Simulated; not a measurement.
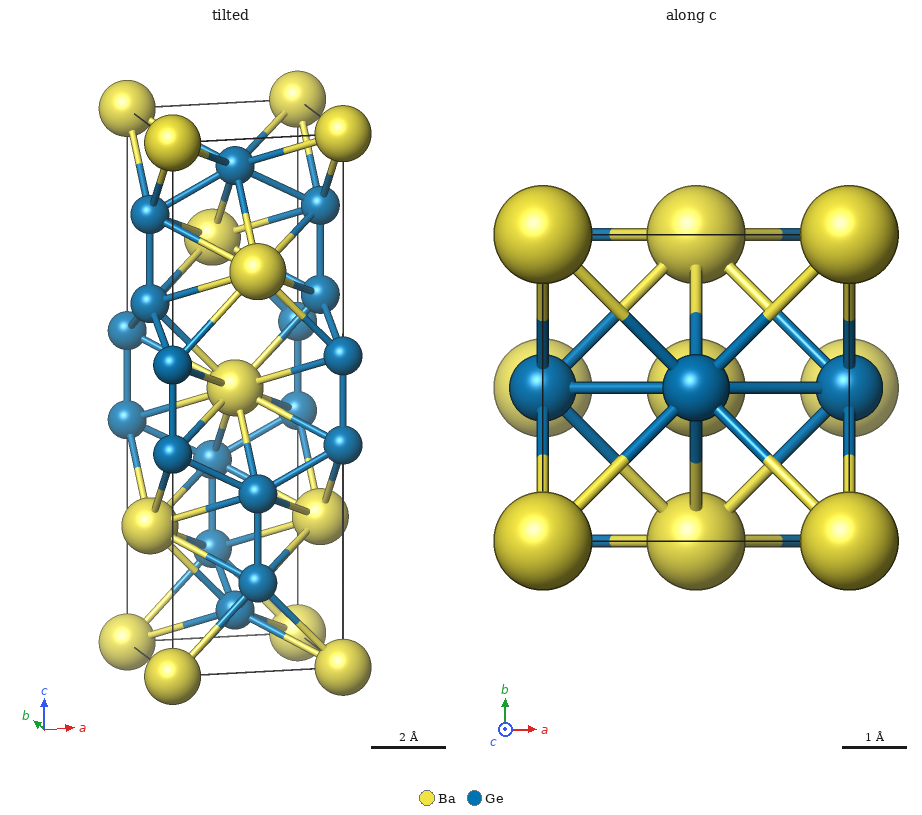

Ball-and-stick drawing of the structure, looking slightly off an axis and along the c axis. The conventional unit cell is outlined; an atom on or near a face, edge or corner is repeated at each equivalent position.

BaGe2, space group I4_1/amd (No. 141), a = 4.814 Å, b = 4.814 Å, c = 14.871 Å, α = 90.00°, β = 90.00°, γ = 90.00°. Starting structure: a structure as deposited in the Crystallography Open Database. Earlier steps of the study may have refined or changed the cell and positions. It went into a calculation with the program.

This one geometry was computed with an electronic-structure code (DFT, plane waves, PAW) at three levels of theory: PBE, r2SCAN and LDA.

Which level gives the highest pressure at this volume, and what does that say about its equilibrium volume?

Answer. Highest: PBE (0.0 GPa), which points to the largest equilibrium volume. Lowest, with the smallest volume: LDA (-3.7 GPa). Levels within 0.5 GPa of each other can't be told apart.

How does the band gap change with the level of theory?

Answer. All levels give a metal.

Collect the results in a table.

Answer.
| level | cutoff (eV) | k-mesh of the run's cell | gap (eV) | pressure (GPa) |
| --- | --- | --- | --- | --- |
| PBE | 420 | 10×10×10 | metal | 0.0 |
| r2SCAN | 500 | 10×10×10 | metal | -0.9 |
| LDA | 420 | 10×10×10 | metal | -3.7 |

Gaps are taken on the k-mesh, the band path or extra points of each run.

Wall time of the runs with 6 atoms in the input: PBE single point, 4.4 min; LDA single point, 5.6 min; r2SCAN single point, 6.9 min. They ran on one thread of Intel Xeon Platinum 8375C (Ice Lake). Launch command: `dft run input.yaml --threads 1 --pin off --max-ram 2560MiB --backend cpu --events-out ev --progress --plain --runs-dir out`. This isn't a like-for-like benchmark. The hosts were shared with other jobs. The program was a development build.
